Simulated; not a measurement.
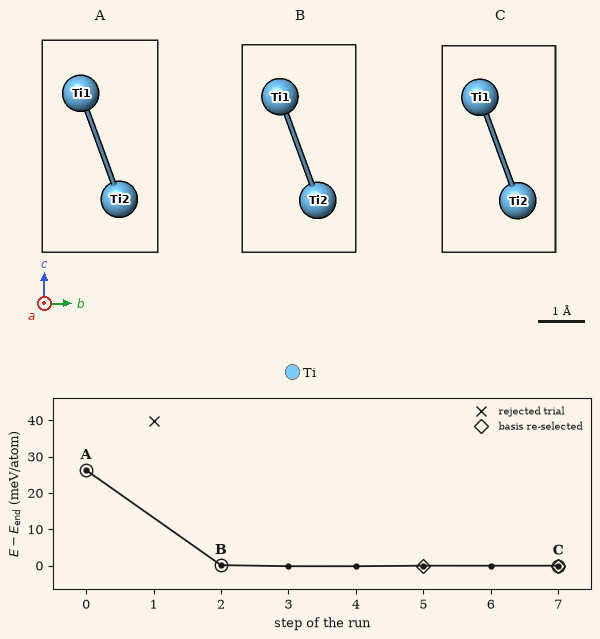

Frames of a relaxation of solid Ti (set up in P6_3/mmc), marked on the history of the run. The picture is a ball-and-stick view of the cell of the calculation, seen along the a axis.

The run lets cell and atoms move.

Method: Kohn-Sham DFT of a periodic cell, PBE with D3(BJ), built-in PAW.

The input:
```yaml
crystal:
  lattice:
    - [2.95, 0.0, 0.0]
    - [-1.475, 2.5547749412, 0.0]
    - [0.0, 0.0, 4.68]
  atoms:
    - { symbol: Ti, position: [0.6666666667, 0.3333333333, 0.75] }
    - { symbol: Ti, position: [0.3333333333, 0.6666666667, 0.25] }
hamiltonian:
  xc: pbe
  pseudopotentials: { kind: paw }
  dispersion: d3bj
kpoints:
  mp_grid: { grid: [10, 10, 6] }
scf:
  occupations: { method: fermi_dirac, width: 0.05 }
output:
  forces: true
  stress: true
  eigenvalues: true
relax:
  f_tol: 0.01
  max_steps: 40
  cell: { stress_tol: 0.05 }
```

Command:
```bash
dft run input.yaml --threads 2 --pin off --max-ram 5632MiB --backend cpu --events-out ev --progress --plain --runs-dir out
```

Describe the path.

Answer. After 4 accepted moves (7 points after the start) the energy has fallen by 26.3 meV per atom. All forces vanish by symmetry, so only the cell relaxes. The pressure goes from −7.08 to 0.00 GPa. The line search rejected the trial step at point 1 of the run, counted from 0. At 2 points the geometry stayed and the basis and grid were re-selected for the new cell (energy shift of 0.1 meV per atom at most each time). No atom moves by more than 0.005 Å relative to the cell. Cell: a = b 2.950 → 2.890 Å (−2.0 %), c 4.680 → 4.563 Å (−2.5 %). Volume −6.4 %. Among the contacts that change: Ti1–Ti2 2.894 → 2.826 Å, Ti1–Ti1 2.950 → 2.890 Å. The space group stays P6_3/mmc (No. 194). At step 1 the optimiser overshot: the energy rose above the start, and later steps came back. Energy changes below include the shifts from bases selected anew. From step 0 to 2: volume −5.8 %, energy −26.1 meV per atom. From step 2 to 7: volume −0.6 %, energy −0.2 meV per atom.

```
step  E − E(0), meV/atom  pressure, GPa  volume, Å³/atom                      note
   0                0.00          -7.08           17.636                          
   1               13.53          10.78           15.251                  rejected
   2              -26.15          -0.74           16.608                          
   3              -26.44           0.07           16.494                          
   4              -26.44           0.02           16.501                          
   5              -26.30           0.03           16.501  same geometry, new basis
   6              -26.30           0.00           16.505                          
   7              -26.30           0.00           16.505  same geometry, new basis
```

Run time: the PBE+D3(BJ) cell relaxation behind this (2 atoms in its input) needed 8.9 s on 2 threads of Arm Neoverse V1, with a peak memory of 0.3 GiB. The host was shared, so the time is rough. The program was a development build.
